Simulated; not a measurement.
**Single-point calculation of AlN**

System: AlN (P4/nmm, 12 atoms in the cell).
Method: DFT, PBEsol, plane waves, PAW, spin-polarised.

The structure derives from a Materials Project entry. Some settings of this run were made unusual or wrong on purpose.

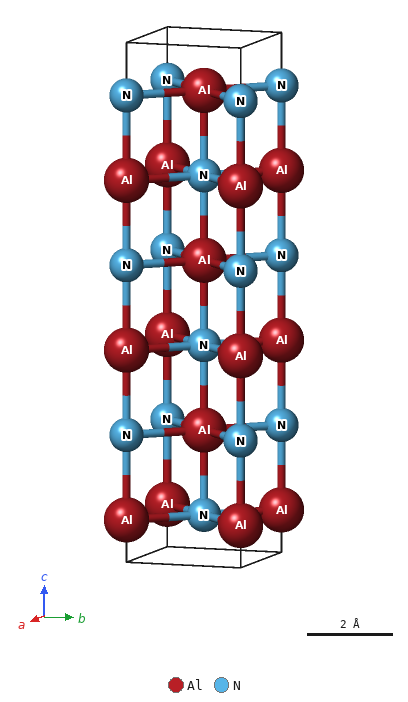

*The structure (ball-and-stick view of the cell of the calculation, seen slightly off an axis).*

## Input file
```yaml
crystal:
  lattice:
    - [-2.0226209166, -2.0226209166, 0.0]
    - [2.0226209166, -2.0226209166, 0.0]
    - [0.0, 0.0, 12.3857254996]
  atoms:
    - { symbol: Al, position: [0.0, 0.0, 0.0816349592] }
    - { symbol: Al, position: [0.5, 0.5, 0.2449375382] }
    - { symbol: Al, position: [0.0, 0.0, 0.4082401172] }
    - { symbol: Al, position: [0.5, 0.5, 0.5715426962] }
    - { symbol: Al, position: [0.0, 0.0, 0.7348452751] }
    - { symbol: Al, position: [0.5, 0.5, 0.8981478541] }
    - { symbol: "N", position: [0.5, 0.5, 0.0816349592] }
    - { symbol: "N", position: [0.0, 0.0, 0.2449375382] }
    - { symbol: "N", position: [0.5, 0.5, 0.4082401172] }
    - { symbol: "N", position: [0.0, 0.0, 0.5715426962] }
    - { symbol: "N", position: [0.5, 0.5, 0.7348452751] }
    - { symbol: "N", position: [0.0, 0.0, 0.8981478541] }
basis:
  ecutwfc: 420
kpoints:
  mp_grid: { grid: [8, 8, 2] }
hamiltonian:
  xc: pbesol
scf:
  occupations: { method: gaussian, width: 0.05 }
  max_iter: 80
output:
  forces: true
  eigenvalues: true
  stress: true
magnetization:
  spin_polarized: true
  initial_magnetization: 15
```

Command:
```bash
dft run input.yaml --threads 2 --pin off --max-ram 5120MiB --backend cpu --events-out ev --progress --plain --runs-dir out
```

## The program's output
```
Engine: dft, aarch64-unknown-linux-gnu
Pseudopotentials: kind: paw
Pseudopotential: Al, paw, valence charge 3, recommended cutoff 420 eV (normal), Al.paw
Pseudopotential: N, paw, valence charge 5, recommended cutoff 420 eV (normal), N.paw
Functional definition: PBEsol
  exchange = pbesol_x
  correlation = pbesol_c
Crystal: 12 atoms, lattice volume = 101.340 Å³
Basis set: ecut = 420 eV, 1989 PW (Γ), exchange–correlation on 40×40×180 points (8 copies of the dense FFT grid, shifted against one another)
Bands: 44, of which v1, the nominal top of the filled ones, is band 24 counted from 1 (23 counted from 0)
Symmetry: 16 space group operations
Space group: P4/nmm (ITA 129), of the structure as read, at distance tolerance 4.7e-5 Å
Magnetic group: BNS 129.411 (UNI 1071), of the structure as read, at distance tolerance 4.7e-5 Å
k-points: 30 of 128
Non-local potential: Al, projectors of the file, l = 0: 2, l = 1: 2, l = 2: 1
Non-local potential: N, projectors of the file, l = 0: 2, l = 1: 2, l = 2: 1
PAW form: soft (Blöchl's): semilocal exchange-correlation on the pseudo side does not see the compensation charge
PAW frozen core: Al, regenerated for the run's functional, and the local potential with it (the file was generated under x = pbe(κ = 0.804, μ = 0.2195149727645171), c = pbe(β = 0.06672455060314922))
PAW frozen core: N, regenerated for the run's functional, and the local potential with it (the file was generated under x = pbe(κ = 0.804, μ = 0.2195149727645171), c = pbe(β = 0.06672455060314922))
PAW one-centre angular grid: Al, 110 points (default); XC on 64 Gauss nodes
PAW one-centre angular grid: N, 110 points (default); XC on 64 Gauss nodes
Initial density: superposition of atomic densities (chi_scale 0.1, normalization cell, long waves kept (reshape's long-wave potential 0.02 eV rms))
Starting moments: Σ|m| = 15 μB on 12 of 12 sites
Initial wavefunctions: pseudopotential atomic-orbital guess
Functional: x = pbesol(κ = 0.804, μ = 0.12345679012345678), c = pbesol(β = 0.046)
SCF iter   1: F=—  HF=-5374.452375 eV  |F-HF|=—  |Δ(HF+E_count)|=         —  Δρ=3.24e-2 (↑3.24e-2 ↓2.30e-2)  dr2=2.94e0  dr2_m=4.68e-1  M=15.000 μB ∫|m|=15.000 μB  β_m=1.00  ethr=3.10e-3  ⟨swp⟩=8.7  Hψ=14928  notcnv=0  defer=16
preconditioner: auto → Kerker (q_TF=auto, 2.409 Å⁻¹)  [metal: Δε(μ)=0.005 eV  Ē_g=14.328 eV  σ=0.050 eV  W_gap=0.06  n_scr=20 (ndim 8)  ℏωp=25.4 eV  f_vac=0.000  D(μ)=6.68/eV (n_scr^D=76)]
spin=Collinear: Kerker preconditioning applied to the charge; magnetization (m = ρ↑ − ρ↓) channel mixes plain (no charge-response kernel on spin).
SCF iter   2: F=—  HF=-5431.765485 eV  |F-HF|=—  |Δ(HF+E_count)|=         —  Δρ=1.44e-1 (↑8.20e-2 ↓1.44e-1)  dr2=1.47e1  dr2_m=9.84e0  M=0.000 μB ∫|m|=0.770 μB  β_m=0.30  ethr=3.10e-3  ⟨swp⟩=2.3  Hψ=4253  notcnv=0  defer=497
Mixer restart at iter 2: flushing history
preconditioner: auto → Resta (q_TF=auto, 2.409 Å⁻¹)  ε∞=3.4  [insulator: Δε(μ)=3.717 eV  Ē_g=16.542 eV  σ=0.050 eV  W_gap=1.00  n_scr=20 (ndim 8)  ℏωp=25.6 eV  f_vac=0.000  D(μ)=0.00/eV (n_scr^D=0)  ε∞_Penn≈3.4]
spin=Collinear: Resta preconditioning applied to the charge; magnetization (m = ρ↑ − ρ↓) channel mixes plain (no charge-response kernel on spin).
SCF iter   3: F=—  HF=-5431.960103 eV  |F-HF|=—  |Δ(HF+E_count)|=   1.95e-1  Δρ=8.92e-2 (↑6.60e-2 ↓8.92e-2)  dr2=3.80e0  dr2_m=4.96e0  M=0.000 μB ∫|m|=0.531 μB  β_m=0.30  ethr=3.10e-3  ⟨swp⟩=2.9  Hψ=4635  notcnv=0  defer=501
SCF iter   4: F=—  HF=-5432.629804 eV  |F-HF|=—  |Δ(HF+E_count)|=   6.70e-1  Δρ=5.84e-2 (↑5.84e-2 ↓4.96e-2)  dr2=4.09e-1  dr2_m=2.53e0  M=0.000 μB ∫|m|=0.379 μB  β_m=0.30  ethr=3.10e-3  ⟨swp⟩=2.6  Hψ=4893  notcnv=0  defer=610
SCF iter   5: F=—  HF=-5433.398984 eV  |F-HF|=—  |Δ(HF+E_count)|=   7.69e-1  Δρ=3.67e-2 (↑3.65e-2 ↓3.67e-2)  dr2=5.55e-3  dr2_m=1.24e0  M=0.000 μB ∫|m|=0.296 μB  β_m=0.30  ethr=8.51e-4  ⟨swp⟩=2.5  Hψ=3354  notcnv=0  defer=608
SCF iter   6: F=—  HF=-5433.844383 eV  |F-HF|=—  |Δ(HF+E_count)|=   4.45e-1  Δρ=2.62e-2 (↑2.60e-2 ↓2.62e-2)  dr2=1.72e-3  dr2_m=6.31e-1  M=0.000 μB ∫|m|=0.229 μB  β_m=0.30  ethr=1.16e-5  ⟨swp⟩=2.0  Hψ=4049  notcnv=0  defer=608
SCF iter   7: F=—  HF=-5434.065780 eV  |F-HF|=—  |Δ(HF+E_count)|=   2.21e-1  Δρ=1.87e-2 (↑1.86e-2 ↓1.87e-2)  dr2=1.67e-4  dr2_m=3.23e-1  M=0.000 μB ∫|m|=0.179 μB  β_m=0.30  ethr=3.58e-6  ⟨swp⟩=2.0  Hψ=3751  notcnv=0  defer=608
SCF iter   8: F=—  HF=-5434.176080 eV  |F-HF|=—  |Δ(HF+E_count)|=   1.10e-1  Δρ=1.34e-2 (↑1.34e-2 ↓1.34e-2)  dr2=4.88e-5  dr2_m=1.66e-1  M=0.000 μB ∫|m|=0.140 μB  β_m=0.30  ethr=3.48e-7  ⟨swp⟩=2.1  Hψ=3575  notcnv=0  defer=608
Mixer restart at iter 8: flushing history
spin-set hold released at iteration 8 (site moments contracting): the magnetisation degrees of freedom join the quasi-Newton model from the next iteration; the mixer history was flushed
SCF iter   9: F=—  HF=-5434.231292 eV  |F-HF|=—  |Δ(HF+E_count)|=   5.52e-2  Δρ=9.62e-3 (↑9.61e-3 ↓9.62e-3)  dr2=2.13e-5  dr2_m=8.58e-2  M=0.000 μB ∫|m|=0.109 μB  β_m=0.65  ethr=1.02e-7  ⟨swp⟩=2.9  Hψ=4783  notcnv=0  defer=608
SCF iter  10: F=—  HF=-5434.287419 eV  |F-HF|=—  |Δ(HF+E_count)|=   5.61e-2  Δρ=3.87e-4 (↑3.87e-4 ↓3.74e-4)  dr2=1.08e-6  dr2_m=1.34e-4  M=0.000 μB ∫|m|=0.018 μB  β_m=0.82  ethr=4.44e-8  ⟨swp⟩=3.0  Hψ=5496  notcnv=0  defer=608
SCF iter  11: F=—  HF=-5434.287585 eV  |F-HF|=—  |Δ(HF+E_count)|=   1.66e-4  Δρ=1.41e-4 (↑1.29e-4 ↓1.41e-4)  dr2=6.15e-7  dr2_m=1.68e-5  M=0.000 μB ∫|m|=0.007 μB  β_m=0.91  ethr=2.26e-9  ⟨swp⟩=3.0  Hψ=4579  notcnv=0  defer=608
SCF iter  12: F=—  HF=-5434.287682 eV  |F-HF|=—  |Δ(HF+E_count)|=   9.72e-5  Δρ=2.57e-5 (↑2.57e-5 ↓2.24e-5)  dr2=1.85e-6  dr2_m=8.57e-8  M=0.000 μB ∫|m|=0.001 μB  β_m=0.75  ethr=1.28e-9  ⟨swp⟩=3.0  Hψ=4505  notcnv=0  defer=608
SCF iter  13: F=—  HF=-5434.287682 eV  |F-HF|=—  |Δ(HF+E_count)|=   4.22e-7  Δρ=6.40e-6 (↑6.40e-6 ↓6.20e-6)  dr2=1.86e-8  dr2_m=3.21e-8  M=0.000 μB ∫|m|=0.000 μB  β_m=0.88  ethr=2.08e-10  ⟨swp⟩=11.3  Hψ=16130  notcnv=0
SCF iter  14: F=—  HF=-5434.287682 eV  |F-HF|=—  |Δ(HF+E_count)|=   9.04e-8  Δρ=1.95e-6 (↑1.49e-6 ↓1.95e-6)  dr2=9.05e-9  dr2_m=4.62e-10  M=0.000 μB ∫|m|=0.000 μB  β_m=0.75  ethr=3.88e-11  ⟨swp⟩=3.2  Hψ=6135  notcnv=0
SCF iter  15: F=-5434.287682 eV  HF=-5434.287682 eV  |F-HF|=1.29e-10  |Δ(HF+E_count)|=   1.43e-9  Δρ=2.94e-7 (↑2.04e-7 ↓2.94e-7)  dr2=2.13e-10  dr2_m=2.40e-11  M=0.000 μB ∫|m|=0.000 μB  ethr=1.88e-11  ⟨swp⟩=3.0  Hψ=5249  notcnv=0
SCF 1 converged in 15 iterations: F = -5434.287682 eV  dr2 = 2.13e-10
  greatest PAW one-centre occupation: 0.782 electrons in one spin orbital (limit 2), on the N atom at site 10 (counted from 0), in its partial waves of l = 0
```

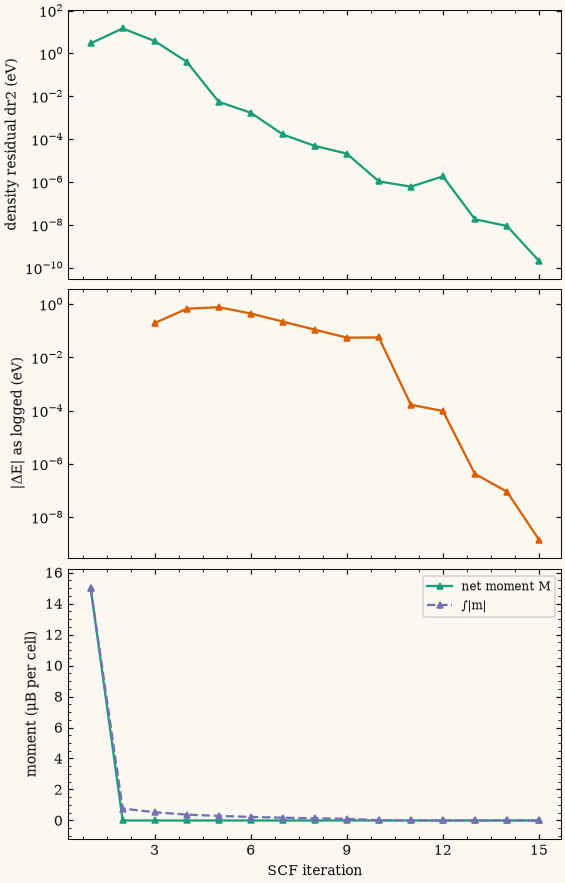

*Convergence of the self-consistent field: density residual dr2, size of the energy change and magnetic moment against the SCF iteration.*

The residual falls unevenly and jumps up by a factor of two or more 2 times on the way down. The net moment goes from 15.0 to 0.0 μB per cell, and ∫|m| falls to zero.

```
WARN: the starting moments were not kept: the SCF closed with an absolute magnetisation of 6.9e-6 μB, where they sum to 15 μB in size (12 sites). That is at most 0.1 of that sum. Measured as dr2_m measures the in/out step, that magnetisation stands 3.1e-12 eV from none, at or under the dr2_threshold of 1.0e-7 eV: it is no larger than a step whose dr2_m would equal this threshold. The system may hold no moment; this SCF shows only that its start led to no more than that. To try another start: raise the starting moments (crystal.atoms[].spin, magnetization.per_species, magnetization.initial_magnetization, or on a non-collinear deck that types none of these the spinor_matrix: blocks that start its atoms; where the total moment is fixed, keep their sum and leave initial_magnetization as it is; typed ones take the place of any that the run laid by itself, positive ones on a crystal's lanthanoids without a Hubbard term where scf.initial_density.shell_occupations: [] is typed) or, if the notice of its spin-set hold's release reads "site moments contracting" or "site moments show no strong build", lengthen the hold (scf.mixing.spin_hold: { on: { confirm: 4 } }). Each may lead to a state that holds a moment. A second SCF, from the converged charge density, with the starting moments and any scf.initial_density.shell_occupations laid on it anew, would have followed, and was not run: the deck does not ask for one (magnetization.retry_lost_moments is false, the default). To let it run, set magnetization.retry_lost_moments: true and run the deck again, where that key's refused combinations let it; where memory then withholds it, that run's warning says so.
SCF converged after 15 iterations
Magnetization: 0.0000 μB (24.0000 up, 24.0000 down)
Absolute magnetization: 0.0000 μB (∫|ρ↑−ρ↓|, with the PAW one-centre terms)
Spin contamination: 0.0000 ħ² per cell (⟨S²⟩ above its minimum at these occupations)
Per-site moments (μB) at R_I (Å): [(1.6992235314777477e-8, 0.8343311280975001), (1.8243968062709398e-7, 0.834331127953726), (1.5848362804127354e-7, 0.834331127953726), (1.5848362814814104e-7, 0.8343311279537263), (1.8243968056283835e-7, 0.8343311279537263), (1.6992235414313364e-8, 0.8343311280975001), (5.118896424329295e-8, 0.8343311280975001), (-4.96999805472264e-7, 0.834331127953726), (-5.455425708802087e-7, 0.834331127953726), (-5.455425706909986e-7, 0.8343311279537263), (-4.969998056404341e-7, 0.8343311279537263), (5.11889643642029e-8, 0.8343311280975001)]
Free energy (F): -5434.287682 eV
Harris-Foulkes:  -5434.287682 eV  (|F-HF|=1.29e-10)
Internal energy: -5434.287682 eV  (E = F + TS)
E sigma→0 (E₀):  -5434.287682 eV
Fermi energy:    12.969181 eV
--- Per-component energies (eV) ---
  E_band       = 216.788044
  E_kinetic    = 969.284381
  E_local      = -1044.296144  (includes V_loc(G=0)·N_el)
  E_nonlocal   = 326.115733
  E_hartree    = 379.191453
  E_xc         = -611.669229
  E_vxc        = -655.277892  (∫ρ·V_xc dr)
  E_paw        = -3463.959975  (= ΣΔE_a)
  E_vpaw       = -137.421735  (= ΣTr[D̂ρ^β])
  E_aug_tail   = 0.000559  (compensation charges beyond the density's cutoff)
  E_ewald      = -1989.237887
  E_core_change = 0.283427  (= ΣΔE_core)
  E_smearing   = -0.000000  (= −TS)
  E_closure    = 0.000000  (closes the sum)
  Σ components = -5434.287682   (vs F -5434.287682, Δ=0.00e0)
--- Forces (eV/Å), atoms counted from 1 ---
  atom   1  Al    -0.00000000     0.00000000    -0.56929803
  atom   2  Al    -0.00000000     0.00000000     0.02915993
  atom   3  Al    -0.00000000     0.00000000    -0.00010684
  atom   4  Al    -0.00000000     0.00000000     0.00010684
  atom   5  Al    -0.00000000     0.00000000    -0.02915993
  atom   6  Al    -0.00000000     0.00000000     0.56929803
  atom   7  N      0.00000000     0.00000000    -0.89404896
  atom   8  N      0.00000000     0.00000000     0.00119129
  atom   9  N      0.00000000     0.00000000     0.00205599
  atom  10  N      0.00000000     0.00000000    -0.00205599
  atom  11  N      0.00000000     0.00000000    -0.00119129
  atom  12  N      0.00000000     0.00000000     0.89404896
  max |Σ_I F_I| component: 1.11e-16 eV/Å
--- Stress (GPa, compression-positive) ---
       -2.932800      -0.000000       0.000000
       -0.000000      -2.932800       0.000000
        0.000000       0.000000      -4.937362
  P = ⅓ Tr σ = -3.6010 GPa (-36.010 kbar)
--- Band table (eV; the first three rows and the last of 60) ---
  k-point 0 ↑: bands = ["-6.5817", "-5.9563", "-5.6585", "-4.0388", "-3.8000", "-2.4548", "3.4957", "5.4055", "5.4068", "8.1018", "8.1018", "8.5551", "8.5551", "8.6189", "8.7657", "8.7834", "8.7834", "9.8652", "9.8652", "10.0440", "10.0440", "10.7899", "10.7899", "10.8702", "15.3540", "16.0683", "16.0828", "16.7609", "16.9126", "16.9928", "17.1990", "17.9922", "18.2681", "19.5929", "19.9149", "21.6745", "22.5323", "22.6030", "22.8614", "22.8614", "23.0126", "23.0314", "24.2971", "24.2971"]
  k-point 1 ↑: bands = ["-6.4995", "-6.2501", "-5.1026", "-4.8133", "-2.9978", "-2.8432", "4.0164", "4.1283", "6.9726", "7.0732", "8.1586", "8.1586", "8.3519", "8.3519", "9.1588", "9.1588", "9.3769", "9.3769", "10.1156", "10.2332", "10.4841", "10.4841", "10.6088", "10.6088", "15.6893", "15.8059", "16.2124", "16.4576", "16.4938", "17.0980", "18.0554", "18.1876", "18.3585", "18.4350", "21.0045", "21.3487", "21.7051", "21.8451", "23.2594", "23.2594", "23.3052", "23.3052", "23.6205", "24.2542"]
  k-point 2 ↑: bands = ["-6.3681", "-5.7533", "-5.4593", "-3.8874", "-3.6608", "-2.4067", "3.7132", "5.1676", "5.2105", "7.0666", "7.6443", "7.8190", "7.9996", "8.1922", "8.2302", "8.6634", "8.8836", "9.8009", "9.9017", "10.0343", "10.0656", "10.1051", "10.5834", "10.7484", "15.8226", "16.6907", "17.0608", "17.1772", "17.3834", "17.9772", "18.1991", "18.2333", "18.3822", "20.2212", "20.4866", "21.5087", "21.7033", "22.2074", "22.5030", "22.6049", "23.0577", "23.1401", "23.9666", "24.0535"]
  k-point 29 ↓: bands = ["-2.3659", "-2.3659", "-2.2931", "-2.2931", "-2.0531", "-2.0531", "3.5969", "3.5969", "3.8284", "3.8284", "5.0247", "5.0247", "5.3085", "5.3085", "7.0236", "7.0236", "7.2607", "7.2607", "7.5039", "7.5039", "7.6915", "7.6915", "8.0516", "8.0516", "15.5060", "15.5060", "16.0880", "16.0880", "16.7893", "16.7893", "16.8378", "16.8378", "18.5976", "18.5976", "21.0980", "21.0980", "21.2908", "21.2908", "22.3704", "22.3704", "24.1867", "24.1867", "24.4424", "24.4424"]
```

## Outcome

```csv
quantity,value
outcome,converged
space group (tolerance 0.01 Å),P4/nmm (129)
electrons treated,48
free energy,−5434.2877 eV
Fermi energy,12.969 eV
gap on the k-point mesh,4.20 eV
net moment of the cell,0.00 μB
integrated absolute moment,0.00 μB
pressure,−3.60 GPa
largest force (length of the vector),0.894 eV/Å
hardware,"2 threads of Arm Neoverse V2, 24 GiB of memory available, shared host"
wall time,14 s (CPU time 27 s)
peak memory,0.45 GiB
```

## Remarks

The input was spoiled on purpose: a spin that needn't suit the system (`magnetization`). It hardly changed the energy here: the run converged to that of the sound run within 1 meV per atom. The program warns: starting moments were lost or changed.
